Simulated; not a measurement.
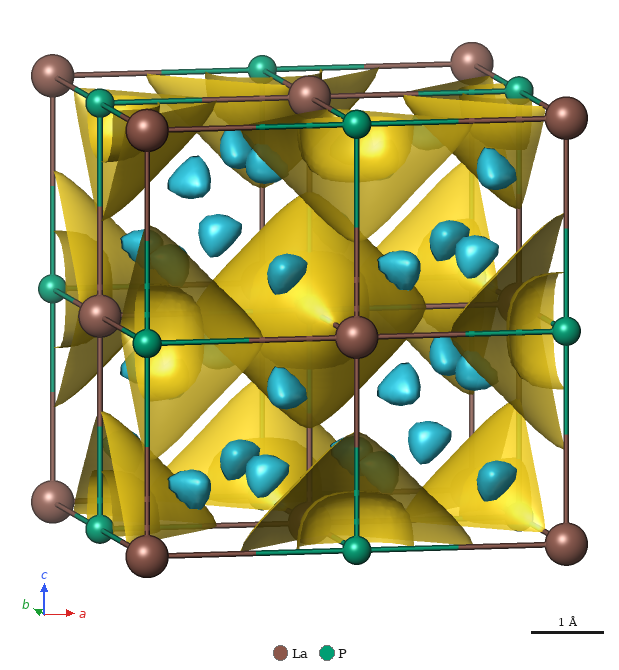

*LaP. Bonding charge density, ρ(crystal) − Σ ρ(neutral atoms): yellow surfaces at +0.03 and cyan ones at −0.03 e/Å³, in the conventional cell seen slightly off an axis (the regions close to the nuclei are left out). Cores are masked to 1.0 Å (La) and 0.8 Å (P).*

Space group Fm-3m.

Method: DFT PBE, scalar-relativistic, plane waves, PAW.

Core electrons are frozen (PAW), so the fields are smoothed inside the atomic spheres.

### Where does charge go when the atoms form this crystal?

La–P (3.01 Å): Δρ is +0.04 e/Å³ at the midpoint. Over the whole cell, outside the masked cores, the largest gain, 0.05 e/Å³, lies 1.1 Å from a phosphorus nucleus, and the largest loss, 0.03 e/Å³, lies 1.5 Å from a lanthanum nucleus. The rearranged charge, half the integral of |Δρ|, is about 0.25 e an atom. Bader charges: La +1.62 and P −1.62 e.

Cost of the run: 7.8 s on 1 thread of Arm Neoverse V2 (shared host), peak memory 0.34 GiB.
